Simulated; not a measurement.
**Si2N2O: convergence and cost**

Aim, for Si2N2O: relax the cell with several choices of functional.

Program: an electronic-structure code. Level of theory: DFT PBE, scalar-relativistic, plane waves, PAW for the base; runs at other levels say so in their headings and inputs. These are calculated values, not measurements.

1 further run of the same task is left out (set aside as unsound or not needed). Runs told in other sessions of the task aren't counted.

### Step 1. The system as given

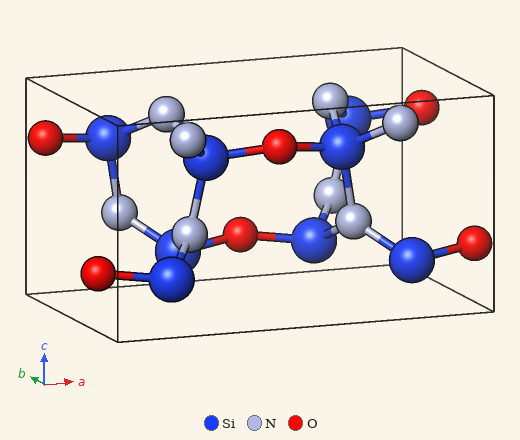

Start, viewed slightly off an axis; silicon blue, nitrogen light blue, oxygen red. The cell drawn here is the conventional one.

Structure file:

```
Si N O
1.0
     4.43450   -2.74650    0.00000
     4.43450    2.74650    0.00000
     0.00000    0.00000    4.84900
Si N O
4 4 2
Cartesian
  1.6035 0.8404 1.3044
  7.2655 -0.8404 3.7289
  7.2655 0.8404 1.3044
  1.6035 -0.8404 3.7289
  1.9308 0.6943 3.0258
  6.9382 -0.6943 0.6013
  6.9382 0.6943 3.0258
  1.9308 -0.6943 0.6013
  4.4345 -1.5792 1.1153
  4.4345 1.5792 3.5398
```

Source of the structure: the Crystallography Open Database. It is taken as it stands there.

### Step 2. The base input

input.yaml

```yaml
crystal:
  lattice:
    - [4.4345, -2.7465, 0.0]
    - [4.4345, 2.7465, 0.0]
    - [0.0, 0.0, 4.849]
  atoms:
    - { symbol: Si, position: [0.0278, 0.3338, 0.269] }
    - { symbol: Si, position: [0.9722, 0.6662, 0.769] }
    - { symbol: Si, position: [0.6662, 0.9722, 0.269] }
    - { symbol: Si, position: [0.3338, 0.0278, 0.769] }
    - { symbol: "N", position: [0.0913, 0.3441, 0.624] }
    - { symbol: "N", position: [0.9087, 0.6559, 0.124] }
    - { symbol: "N", position: [0.6559, 0.9087, 0.624] }
    - { symbol: "N", position: [0.3441, 0.0913, 0.124] }
    - { symbol: O, position: [0.7875, 0.2125, 0.23] }
    - { symbol: O, position: [0.2125, 0.7875, 0.73] }
basis:
  ecutwfc: 420
kpoints:
  mp_grid: { grid: [6, 6, 6] }
hamiltonian:
  xc: pbe
scf:
  occupations: { method: gaussian, width: 0.02 }
output:
  forces: true
  stress: true
  eigenvalues: true
  populations: true
  write_density: true
  write_potential: true
  elf: true
  volumetric_format: npy
```

It was run beforehand and gave: -522.4968 eV/atom at zero smearing, pressure 6.33 GPa, largest force 2.231 eV/Å, gap on the mesh 5.19 eV, in 6 SCF cycles and 21 s.

### Step 3. Relaxing with functional LDA

input.yaml: that of step 2 with these lines changed.

```diff
@@ -21,3 +21,3 @@
 hamiltonian:
-  xc: pbe
+  xc: lda
 scf:
@@ -28,6 +28,6 @@
   eigenvalues: true
-  populations: true
-  write_density: true
-  write_potential: true
-  elf: true
-  volumetric_format: npy
+relax:
+  adjacent_minimum: "off"
+  f_tol: 0.01
+  max_steps: 60
+  cell: { stress_tol: 0.05 }
```

Command:

```bash
$ dft run input.yaml --threads 2 --pin off --max-ram 5120MiB --backend cpu --events-out ev --progress --plain --runs-dir out
```

What it wrote:

```text
Warning: RAYON_NUM_THREADS=2 ignored (pool sized by the plan → 2); use --threads N
Engine: dft, x86_64-unknown-linux-gnu
Pseudopotentials: kind: paw
Pseudopotential: Si, paw, valence charge 4, recommended cutoff 420 eV (normal), Si.paw
Pseudopotential: N, paw, valence charge 5, recommended cutoff 420 eV (normal), N.paw
Pseudopotential: O, paw, valence charge 6, recommended cutoff 420 eV (normal), O.paw
Functional definition: SPW92
  exchange = slater_x
  correlation = pw_c
Crystal: 10 atoms, lattice volume = 118.115 Å³
Basis set: ecut = 420 eV, 2291 PW (Γ)
Bands: 34, of which v1, the nominal top of the filled ones, is band 24 counted from 1 (23 counted from 0)
Symmetry: 4 space group operations
Space group: Cmc21 (ITA 36), of the structure as read, at distance tolerance 4.9e-5 Å
k-points: 52 of 216 (time reversal used)
Non-local potential: Si, projectors of the file, l = 0: 2, l = 1: 2, l = 2: 2
Non-local potential: N, projectors of the file, l = 0: 2, l = 1: 2, l = 2: 1
Non-local potential: O, projectors of the file, l = 0: 2, l = 1: 2, l = 2: 1
PAW form: soft (Blöchl's): semilocal exchange-correlation on the pseudo side does not see the compensation charge
PAW frozen core: Si, regenerated for the run's functional, and the local potential with it (the file was generated under x = pbe(κ = 0.804, μ = 0.2195149727645171), c = pbe(β = 0.06672455060314922))
PAW frozen core: N, regenerated for the run's functional, and the local potential with it (the file was generated under x = pbe(κ = 0.804, μ = 0.2195149727645171), c = pbe(β = 0.06672455060314922))
PAW frozen core: O, regenerated for the run's functional, and the local potential with it (the file was generated under x = pbe(κ = 0.804, μ = 0.2195149727645171), c = pbe(β = 0.06672455060314922))
PAW one-centre angular grid: Si, 110 points (default); XC on 64 Gauss nodes
PAW one-centre angular grid: N, 110 points (default); XC on 64 Gauss nodes
PAW one-centre angular grid: O, 110 points (default); XC on 64 Gauss nodes
Initial density: superposition of atomic densities (neutral atoms: chi_scale 0, normalization atom), corrected by the library's trained network
Initial wavefunctions: pseudopotential atomic-orbital guess
Functional: x = slater, c = lda
SCF iter   1: F=—  HF=-5053.024200 eV  |F-HF|=—  |Δ(HF+E_count)|=         —  Δρ=1.06e-2  dr2=1.28e-1  ethr=1.77e-3  ⟨swp⟩=7.2  Hψ=9692  notcnv=0  defer=7
preconditioner: auto → Resta (q_TF=auto, 2.348 Å⁻¹)  ε∞=3.6  [insulator: Δε(μ)=4.913 eV  Ē_g=14.756 eV  σ=0.020 eV  W_gap=1.00  n_scr=22 (ndim 8)  ℏωp=23.7 eV  f_vac=0.097  D(μ)=0.00/eV (n_scr^D=0)  ε∞_Penn≈3.6]
SCF iter   2: F=—  HF=-5052.988162 eV  |F-HF|=—  |Δ(HF+E_count)|=   3.60e-2  Δρ=3.44e-3  dr2=6.74e-3  ethr=2.67e-4  ⟨swp⟩=2.7  Hψ=3617  notcnv=0  defer=171
SCF iter   3: F=—  HF=-5052.986346 eV  |F-HF|=—  |Δ(HF+E_count)|=   1.82e-3  Δρ=1.58e-3  dr2=1.84e-3  ethr=1.40e-5  ⟨swp⟩=2.8  Hψ=2993  notcnv=0  defer=171
SCF iter   4: F=—  HF=-5052.985858 eV  |F-HF|=—  |Δ(HF+E_count)|=   4.88e-4  Δρ=4.89e-4  dr2=2.87e-4  ethr=3.83e-6  ⟨swp⟩=2.6  Hψ=2755  notcnv=0  defer=171
SCF iter   5: F=—  HF=-5052.985806 eV  |F-HF|=—  |Δ(HF+E_count)|=   5.19e-5  Δρ=1.19e-4  dr2=2.95e-5  ethr=5.98e-7  ⟨swp⟩=2.1  Hψ=2462  notcnv=0  defer=171
SCF iter   6: F=—  HF=-5052.985814 eV  |F-HF|=—  |Δ(HF+E_count)|=   8.24e-6  Δρ=2.59e-5  dr2=6.56e-7  ethr=6.14e-8  ⟨swp⟩=2.8  Hψ=3043  notcnv=0  defer=171
SCF iter   7: F=-5052.985815 eV  HF=-5052.985815 eV  |F-HF|=1.25e-8  |Δ(HF+E_count)|=   3.10e-7  Δρ=4.27e-6  dr2=2.46e-8  ethr=2.08e-10  ⟨swp⟩=11.2  Hψ=8944  notcnv=0
SCF 1 converged in 7 iterations: F = -5052.985815 eV  dr2 = 2.46e-8
relax step   1: F+E_penalty+E_count = -5052.98581471 eV  Δ(F+E_penalty+E_count) = +0.000e0 eV  max|allowed force component| = 1.769e0 eV/Å  Δτ_max = 0.0000 Å  P = -1.378 GPa  Ω = 118.115 Å³  (7 SCF iters, dr2 threshold 1.00e-7 eV, accepted)
Crystal: 10 atoms, lattice volume = 117.859 Å³
Basis set: ecut = 420 eV, 2299 PW (Γ)
Initial density: handed on by an earlier stage of this run
Initial wavefunctions: those handed on with the density
iter 1 solved again at ethr=2.03e-5 eV; its pass at ethr=3.10e-3 eV (dr2=9.75e-3 eV) is discarded
SCF iter   1: F=—  HF=-5053.139131 eV  |F-HF|=—  |Δ(HF+E_count)|=         —  Δρ=3.34e-3  dr2=1.02e-2  ethr=2.03e-5  ⟨swp⟩=3.1  Hψ=9490  notcnv=0
preconditioner: auto → Resta (q_TF=auto, 2.349 Å⁻¹)  ε∞=3.5  [insulator: Δε(μ)=5.018 eV  Ē_g=14.898 eV  σ=0.020 eV  W_gap=1.00  n_scr=22 (ndim 8)  ℏωp=23.7 eV  f_vac=0.091  D(μ)=0.00/eV (n_scr^D=0)  ε∞_Penn≈3.5]
SCF iter   2: F=—  HF=-5053.135730 eV  |F-HF|=—  |Δ(HF+E_count)|=   3.40e-3  Δρ=1.49e-3  dr2=2.69e-3  ethr=2.03e-5  ⟨swp⟩=3.0  Hψ=3250  notcnv=0
SCF iter   3: F=—  HF=-5053.134685 eV  |F-HF|=—  |Δ(HF+E_count)|=   1.04e-3  Δρ=7.50e-4  dr2=4.81e-4  ethr=5.60e-6  ⟨swp⟩=2.3  Hψ=3029  notcnv=0
SCF iter   4: F=—  HF=-5053.134554 eV  |F-HF|=—  |Δ(HF+E_count)|=   1.31e-4  Δρ=1.48e-4  dr2=4.52e-5  ethr=1.00e-6  ⟨swp⟩=2.0  Hψ=2982  notcnv=0
SCF iter   5: F=—  HF=-5053.134543 eV  |F-HF|=—  |Δ(HF+E_count)|=   1.14e-5  Δρ=3.25e-5  dr2=1.56e-6  ethr=9.41e-8  ⟨swp⟩=2.7  Hψ=2734  notcnv=0
SCF iter   6: F=-5053.134543 eV  HF=-5053.134543 eV  |F-HF|=1.69e-7  |Δ(HF+E_count)|=   2.48e-7  Δρ=1.68e-5  dr2=3.10e-7  ethr=2.08e-9  ⟨swp⟩=7.1  Hψ=8182  notcnv=0
SCF 2 converged in 6 iterations: F = -5053.134543 eV  dr2 = 3.10e-7
relax step   2: F+E_penalty+E_count = -5053.13454292 eV  Δ(F+E_penalty+E_count) = -1.487e-1 eV  max|allowed force component| = 1.031e0 eV/Å  Δτ_max = 0.0171 Å  P = -0.876 GPa  Ω = 117.859 Å³  energy of the carried Pulay correction = +1.027e-3 eV  (6 SCF iters, dr2 threshold 1.00e-6 eV, accepted)
Crystal: 10 atoms, lattice volume = 117.299 Å³
Basis set: ecut = 420 eV, 2279 PW (Γ)
iter 1 solved again at ethr=7.70e-5 eV; its pass at ethr=3.10e-3 eV (dr2=3.70e-2 eV) is discarded
SCF iter   1: F=—  HF=-5053.273918 eV  |F-HF|=—  |Δ(HF+E_count)|=         —  Δρ=6.33e-3  dr2=3.75e-2  ethr=7.70e-5  ⟨swp⟩=2.8  Hψ=9693  notcnv=0
preconditioner: auto → Resta (q_TF=auto, 2.351 Å⁻¹)  ε∞=3.5  [insulator: Δε(μ)=5.011 eV  Ē_g=14.998 eV  σ=0.020 eV  W_gap=1.00  n_scr=22 (ndim 8)  ℏωp=23.8 eV  f_vac=0.091  D(μ)=0.00/eV (n_scr^D=0)  ε∞_Penn≈3.5]
SCF iter   2: F=—  HF=-5053.260734 eV  |F-HF|=—  |Δ(HF+E_count)|=   1.32e-2  Δρ=2.75e-3  dr2=8.59e-3  ethr=7.70e-5  ⟨swp⟩=3.0  Hψ=3423  notcnv=0
SCF iter   3: F=—  HF=-5053.257216 eV  |F-HF|=—  |Δ(HF+E_count)|=   3.52e-3  Δρ=1.17e-3  dr2=1.17e-3  ethr=1.79e-5  ⟨swp⟩=2.6  Hψ=3263  notcnv=0
SCF iter   4: F=—  HF=-5053.256897 eV  |F-HF|=—  |Δ(HF+E_count)|=   3.20e-4  Δρ=2.54e-4  dr2=1.32e-4  ethr=2.44e-6  ⟨swp⟩=2.0  Hψ=2976  notcnv=0
SCF iter   5: F=—  HF=-5053.256863 eV  |F-HF|=—  |Δ(HF+E_count)|=   3.35e-5  Δρ=1.02e-4  dr2=1.16e-5  ethr=2.74e-7  ⟨swp⟩=2.4  Hψ=2623  notcnv=0
SCF iter   6: F=—  HF=-5053.256862 eV  |F-HF|=—  |Δ(HF+E_count)|=   1.64e-6  Δρ=2.73e-5  dr2=1.03e-6  ethr=2.42e-8  ⟨swp⟩=2.0  Hψ=2882  notcnv=0
SCF iter   7: F=-5053.256862 eV  HF=-5053.256862 eV  |F-HF|=3.77e-8  |Δ(HF+E_count)|=   2.52e-7  Δρ=5.32e-6  dr2=5.36e-8  ethr=2.08e-9  ⟨swp⟩=6.5  Hψ=7752  notcnv=0
SCF 3 converged in 7 iterations: F = -5053.256862 eV  dr2 = 5.36e-8
relax step   3: F+E_penalty+E_count = -5053.25686193 eV  Δ(F+E_penalty+E_count) = -1.223e-1 eV  max|allowed force component| = 2.168e-1 eV/Å  Δτ_max = 0.0277 Å  P = +0.586 GPa  Ω = 117.299 Å³  energy of the carried Pulay correction = +3.273e-3 eV  (7 SCF iters, dr2 threshold 1.00e-6 eV, accepted)
[... 10 lines left out ...]
relax step   4: F+E_penalty+E_count = -5053.26747731 eV  Δ(F+E_penalty+E_count) = -1.062e-2 eV  max|allowed force component| = 1.064e-1 eV/Å  Δτ_max = 0.0281 Å  P = +0.445 GPa  Ω = 117.172 Å³  energy of the carried Pulay correction = +3.787e-3 eV  (5 SCF iters, dr2 threshold 1.00e-6 eV, accepted)
[... 9 lines left out ...]
relax step   5: F+E_penalty+E_count = -5053.26885745 eV  Δ(F+E_penalty+E_count) = -1.380e-3 eV  max|allowed force component| = 1.370e-2 eV/Å  Δτ_max = 0.0102 Å  P = +0.042 GPa  Ω = 117.256 Å³  energy of the carried Pulay correction = +3.446e-3 eV  (5 SCF iters, dr2 threshold 9.12e-7 eV, accepted)
[... 10 lines left out ...]
relax step   6: F+E_penalty+E_count = -5053.26864014 eV  Δ(F+E_penalty+E_count) = +2.173e-4 eV  max|allowed force component| = 2.965e-3 eV/Å  Δτ_max = 0.0073 Å  P = +0.031 GPa  Ω = 117.351 Å³  energy of the carried Pulay correction = +3.065e-3 eV  (6 SCF iters, dr2 threshold 1.17e-8 eV, accepted)
[... 9 lines left out ...]
relax step   7: F+E_penalty+E_count = -5053.26845176 eV  Δ(F+E_penalty+E_count) = +1.884e-4 eV  max|allowed force component| = 1.247e-3 eV/Å  Δτ_max = 0.0023 Å  P = -0.001 GPa  Ω = 117.403 Å³  energy of the carried Pulay correction = +2.856e-3 eV  (5 SCF iters, dr2 threshold 9.12e-9 eV, accepted)
Initial wavefunctions: pseudopotential atomic-orbital guess (no wavefunctions were taken with the density)
iter 1 solved again at ethr=2.47e-7 eV; its pass at ethr=3.10e-3 eV (dr2=1.19e-4 eV) is discarded
SCF iter   1: F=—  HF=-5053.265459 eV  |F-HF|=—  |Δ(HF+E_count)|=         —  Δρ=5.14e-5  dr2=4.66e-7  ethr=2.47e-7  ⟨swp⟩=4.0  Hψ=14796  notcnv=0
preconditioner: auto → Resta (q_TF=auto, 2.350 Å⁻¹)  ε∞=3.5  [insulator: Δε(μ)=4.991 eV  Ē_g=14.960 eV  σ=0.020 eV  W_gap=1.00  n_scr=22 (ndim 8)  ℏωp=23.7 eV  f_vac=0.092  D(μ)=0.00/eV (n_scr^D=0)  ε∞_Penn≈3.5]
SCF iter   2: F=—  HF=-5053.265460 eV  |F-HF|=—  |Δ(HF+E_count)|=   7.44e-7  Δρ=2.45e-5  dr2=1.14e-7  ethr=9.72e-10  ⟨swp⟩=2.0  Hψ=3016  notcnv=0
SCF iter   3: F=—  HF=-5053.265460 eV  |F-HF|=—  |Δ(HF+E_count)|=   3.45e-8  Δρ=9.00e-6  dr2=1.22e-8  ethr=2.38e-10  ⟨swp⟩=2.3  Hψ=2863  notcnv=0
SCF iter   4: F=—  HF=-5053.265460 eV  |F-HF|=—  |Δ(HF+E_count)|=   5.70e-9  Δρ=9.63e-7  dr2=8.44e-10  ethr=2.55e-11  ⟨swp⟩=2.0  Hψ=2957  notcnv=0
SCF iter   5: F=-5053.265460 eV  HF=-5053.265460 eV  |F-HF|=1.64e-11  |Δ(HF+E_count)|=  2.02e-10  Δρ=2.03e-7  dr2=4.26e-11  ethr=1.00e-12  ⟨swp⟩=3.4  Hψ=7308  notcnv=0
SCF 8 converged in 5 iterations: F = -5053.265460 eV  dr2 = 4.26e-11
relax step   8: F+E_penalty+E_count = -5053.26545980 eV  Δ(F+E_penalty+E_count) = +2.992e-3 eV  max|allowed force component| = 1.244e-3 eV/Å  Δτ_max = 0.0000 Å  P = -0.041 GPa  Ω = 117.403 Å³  stress off target by 4.96e-2 GPa  SCF on the basis re-selected at this cell (its energy is not comparable with the rows above)  (5 SCF iters)
basis re-selected at this cell: Δ(F+E_penalty+E_count) = +2.992e-3 eV, ΔP = -0.040 GPa vs the last step (what re-selecting the basis moved, of the pressure what is left beyond the Pulay correction that the steps carried, after the strain that the cell walked since its last selection, with what the two solves' SCF thresholds leave and, on support functions, any second-order correction that the steps lacked; it is no measure of the basis error at this ecutwfc). This SCF's stress stands 4.96e-2 GPa from its target on what of the cell is left free (relax.cell.stress_tol is 5.00e-2 GPa) and its largest allowed force component is 1.24e-3 eV/Å (relax.f_tol is 1.00e-2 eV/Å): within both
SCF converged after 5 iterations
Free energy (F): -5053.265460 eV
Harris-Foulkes:  -5053.265460 eV  (|F-HF|=1.64e-11)
Internal energy: -5053.265460 eV  (E = F + TS)
E sigma→0 (E₀):  -5053.265460 eV
Fermi energy:    7.766044 eV
--- Per-component energies (eV) ---
  E_band       = -90.340547
  E_kinetic    = 1077.555479
  E_local      = -2267.769757  (includes V_loc(G=0)·N_el)
  E_nonlocal   = 390.446425
  E_hartree    = 786.078965
  E_xc         = -610.336886
  E_vxc        = -690.054997  (∫ρ·V_xc dr)
  E_paw        = -2717.622642  (= ΣΔE_a)
  E_vpaw       = -172.681353  (= ΣTr[D̂ρ^β])
  E_aug_tail   = 0.005671  (compensation charges beyond the density's cutoff)
  E_ewald      = -1712.474057
  E_core_change = 0.851342  (= ΣΔE_core)
  E_smearing   = -0.000000  (= −TS)
  E_closure    = -0.000000  (closes the sum)
  Σ components = -5053.265460   (vs F -5053.265460, Δ=0.00e0)
--- Forces (eV/Å), atoms counted from 1 ---
  atom   1  Si    -0.00014984     0.00031164     0.00000621
  atom   2  Si     0.00014984    -0.00031164     0.00000621
  atom   3  Si     0.00014984     0.00031164     0.00000621
  atom   4  Si    -0.00014984    -0.00031164     0.00000621
  atom   5  N      0.00124377     0.00043631     0.00008742
  atom   6  N     -0.00124377    -0.00043631     0.00008742
  atom   7  N     -0.00124377     0.00043631     0.00008742
  atom   8  N      0.00124377    -0.00043631     0.00008742
  atom   9  O     -0.00000000     0.00037318    -0.00020816
  atom  10  O      0.00000000    -0.00037318    -0.00020816
  max |Σ_I F_I| component: 4.18e-5 eV/Å
--- Stress (GPa, compression-positive) ---
       -0.047374       0.000000      -0.000000
        0.000000      -0.025935       0.000000
       -0.000000       0.000000      -0.049604
  P = ⅓ Tr σ = -0.0410 GPa (-0.410 kbar)
--- Band table (eV; the first three rows and the last of 52) ---
  k-point 0: bands = ["-13.9731", "-13.4159", "-10.8197", "-9.0745", "-8.8912", "-8.7992", "-3.9317", "-3.5980", "-3.1172", "-0.9510", "-0.4418", "-0.3266", "0.0017", "0.7957", "1.1175", "1.8109", "2.1345", "2.9956", "3.1867", "3.5198", "3.5364", "4.1856", "4.4090", "5.2707", "10.2614", "11.6421", "11.7305", "12.4506", "13.0776", "13.6404", "13.7165", "14.0986", "14.1604", "14.6755"]
  k-point 1: bands = ["-13.9296", "-13.4463", "-10.7417", "-9.0417", "-9.0332", "-8.8711", "-4.0537", "-3.8249", "-2.6756", "-1.0373", "-0.4747", "-0.3852", "0.4447", "0.9308", "1.1411", "1.7061", "2.1881", "3.0271", "3.1496", "3.2390", "3.4903", "4.1202", "4.5187", "5.2379", "10.5944", "11.7074", "12.0026", "12.4205", "12.8013", "12.8175", "13.1766", "14.0701", "14.1666", "14.8344"]
  k-point 2: bands = ["-13.8145", "-13.5347", "-10.5033", "-9.5696", "-8.9368", "-8.8389", "-4.2945", "-4.2123", "-1.5886", "-1.0546", "-0.6830", "-0.2449", "0.5885", "1.1841", "1.2292", "1.6418", "2.1949", "2.4162", "3.1554", "3.3975", "3.4533", "3.9838", "4.7835", "5.1884", "11.3311", "11.5634", "11.6312", "11.7097", "12.2600", "12.5361", "13.1051", "14.0810", "14.2973", "15.1095"]
  k-point 51: bands = ["-13.5263", "-13.5263", "-10.5495", "-10.5495", "-8.8544", "-8.8544", "-2.9588", "-2.9588", "-2.2658", "-2.2658", "0.3805", "0.3805", "0.4778", "0.4778", "1.5128", "1.5128", "2.0770", "2.0770", "2.8859", "2.8859", "3.6487", "3.6487", "4.6276", "4.6276", "11.3264", "11.3264", "12.2155", "12.2155", "13.0058", "13.0058", "13.3266", "13.3266", "15.4393", "15.4393"]
--- Relaxed structure (7 steps of the walk, 7 accepted, 1 SCFs on fresh bases) ---
  F+E_penalty+E_count = -5053.26545980 eV   max|allowed force component| = 1.244e-3 eV/Å   (the final SCF, on the basis selected at the relaxed cell)
  cell:  # Å, volume = 117.4029 Å³
    - [4.4301490287627034, -2.74122893085805, 0.0]
    - [4.4301490287627034, 2.74122893085805, 0.0]
    - [0.0, 0.0, 4.83376072305736]
  atoms:
    - { symbol: Si, position: [0.025942523518053096, 0.3275563358248526, 0.2756693616043834] }
    - { symbol: Si, position: [0.9740574764819467, 0.6724436641751472, 0.7756693616043834] }
    - { symbol: Si, position: [0.6724436641751472, 0.9740574764819467, 0.2756693616043834] }
    - { symbol: Si, position: [0.3275563358248526, 0.025942523518053096, 0.7756693616043834] }
    - { symbol: N, position: [0.09462916922573382, 0.3423551840984514, 0.6206413689441016] }
    - { symbol: N, position: [0.905370830774266, 0.6576448159015487, 0.12064136894410152] }
    - { symbol: N, position: [0.6576448159015487, 0.905370830774266, 0.6206413689441016] }
    - { symbol: N, position: [0.3423551840984514, 0.09462916922573382, 0.12064136894410152] }
    - { symbol: O, position: [0.789559651583541, 0.21044034841645898, 0.2233785389030304] }
    - { symbol: O, position: [0.21044034841645898, 0.789559651583541, 0.7233785389030304] }
```

Wall time 2.2 min (2 threads of Intel Xeon at 2.50GHz (Skylake/Cascade Lake), shared host); peak memory 0.49 GiB.

The steps of the relaxation:

| step | energy from step 1 (eV/cell) | largest force component (eV/Å) | pressure (GPa) | volume (Å³) |
| --- | --- | --- | --- | --- |
| 1 | 0.0000 | 1.7692 | -1.38 | 118.12 |
| 2 | -0.1487 | 1.0305 | -0.88 | 117.86 |
| 3 | -0.2710 | 0.2168 | 0.59 | 117.30 |
| 4 | -0.2817 | 0.1064 | 0.45 | 117.17 |
| 5 | -0.2830 | 0.0137 | 0.04 | 117.26 |
| 6 | -0.2828 | 0.0030 | 0.03 | 117.35 |
| 7 | -0.2826 | 0.0012 | 0.00 | 117.40 |
| 8 | -0.2796 | 0.0012 | -0.04 | 117.40 |

Step 1 is the start. Step 8 repeats the geometry before it on a plane-wave basis chosen anew for that cell, so its energy need not be comparable with the rows above.

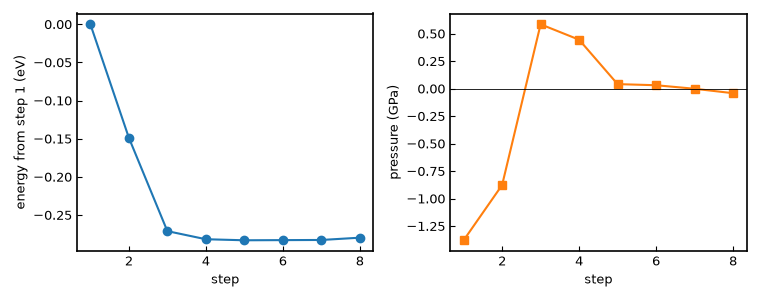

Energy and pressure along the relaxation.

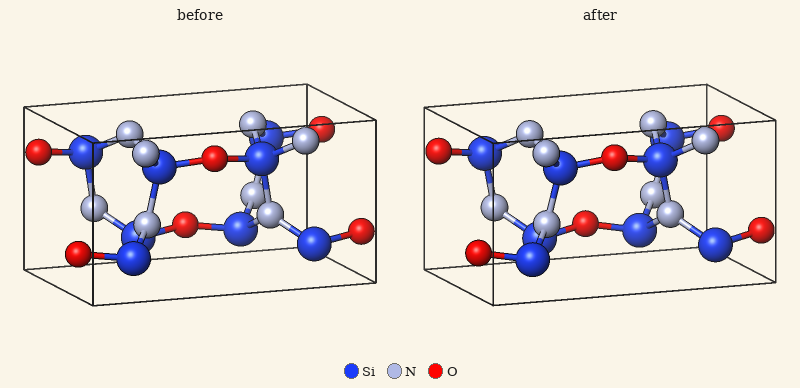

The structure before (left) and after (right) the relaxation, drawn at the same scale. The change is too small to see at this scale.

Lengths and angles in the start's conventional setting:

|  | before | after | change |
| --- | --- | --- | --- |
| a (Å) | 8.869 | 8.860 | -0.1 % |
| b (Å) | 5.493 | 5.482 | -0.2 % |
| c (Å) | 4.849 | 4.834 | -0.3 % |
| volume (Å³/atom) | 11.81 | 11.74 | -0.6 % |
| shortest distance (Å) | 1.647 | 1.620 | -1.7 % |
| space group (0.01 Å) | Cmc2_1 | Cmc2_1 | same |

Forces and stress were held to the start's 4 operations: a distortion of lower symmetry was not tested.

This run gives -505.3265 eV/atom at zero smearing, volume 11.74 Å³/atom and a gap of 4.99 eV on the mesh.

(Part 1 of 4 ends here.)
